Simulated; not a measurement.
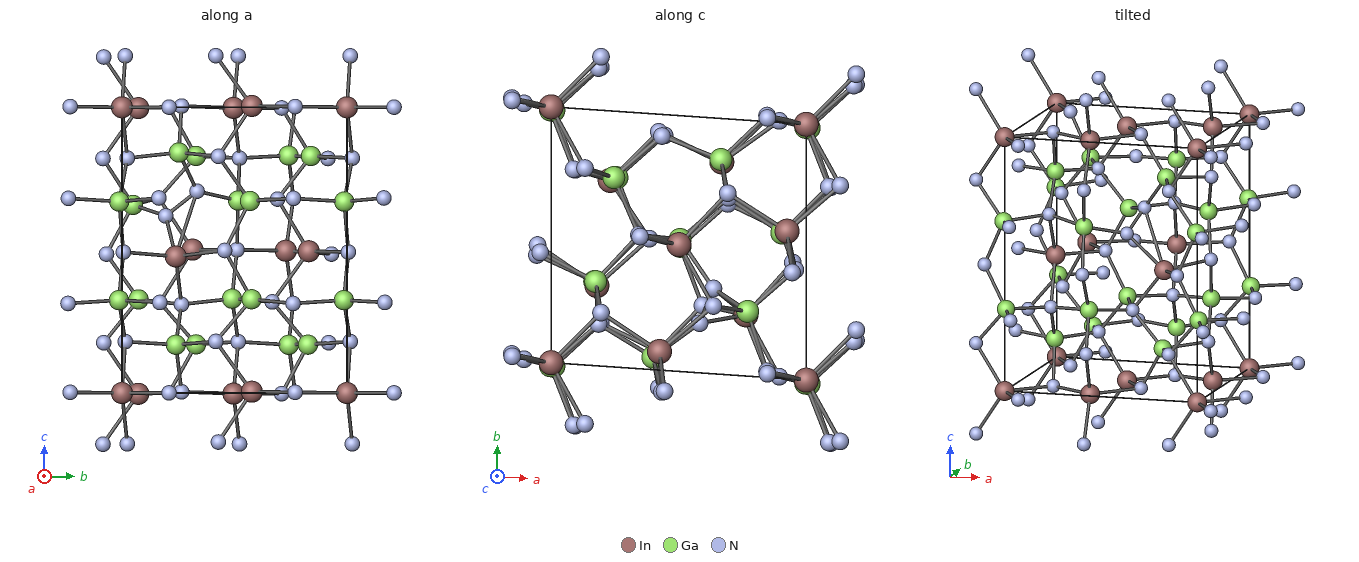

The image is a ball-and-stick drawing of a crystal, viewed along the a axis, along the c axis and slightly off an axis. One simulation cell is outlined, and atoms on its boundary appear in each equivalent place. Some neighbours outside the box are added.

In words:

The material is In$_{8}$Ga$_{16}$N$_{25}$. The atoms as placed leave only P1. The cell holds 49 atoms (8 In, 16 Ga, 25 N), Z = 1. Ga bonds to four N in a distorted tetrahedral arrangement. The bonds build a three-dimensional framework.

The cell started as a structure listed in the Materials Project, repeated into a supercell with a point defect put in. The atoms were relaxed in a fixed cell with DFT PBE, scalar-relativistic, plane waves, PAW.

Cost: the PBE relaxation behind this (49 atoms in its input) took 3.2 min of wall time on 4 threads of Intel Xeon 6975P-C (Granite Rapids), with a peak memory of 3.6 GiB. The host was shared with other jobs. The program was a development build.
